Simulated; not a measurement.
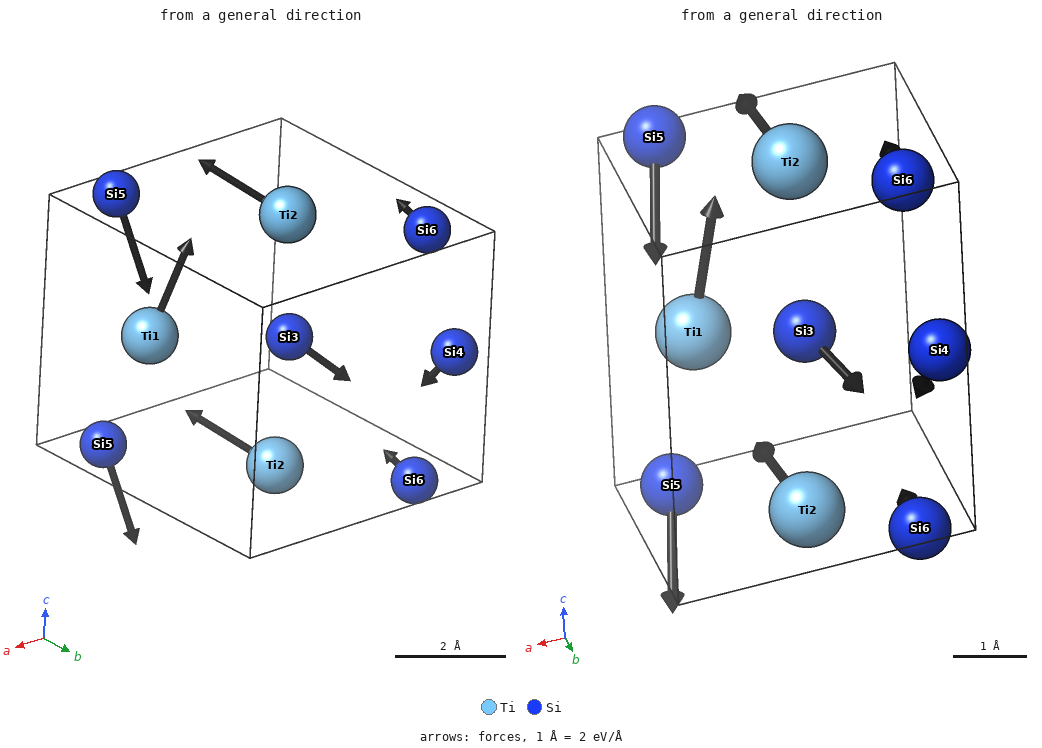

Shown here is a spheres-only view of the crystal, taken from two general directions. Lines trace the edges of the cell (the run's own, in a reduced setting). The arrows are the computed forces on the atoms.

System: TiSi2. Computational set-up: unnamed code, DFT PBEsol, scalar-relativistic, plane waves, PAW, plane-wave cutoff 420 eV, k-points about 0.12 Å⁻¹ apart, Gaussian smearing of 0.15 eV, no spin polarisation.

Judging by the arrows, is the geometry relaxed?

No. The atoms still feel forces of up to about 3.1 eV/Å, far above a usual threshold of 0.01 to 0.03 eV/Å.

It goes back to a structure as deposited in the Crystallography Open Database. The cell was then strained or its atoms displaced on purpose. It went into a calculation with the program.

The PBEsol single point behind this (6 atoms in its input) took 74 s of wall time on 2 threads of Intel Xeon 6975P-C (Granite Rapids), with a peak memory of 2.4 GiB. The host was shared, and the program was a development build.
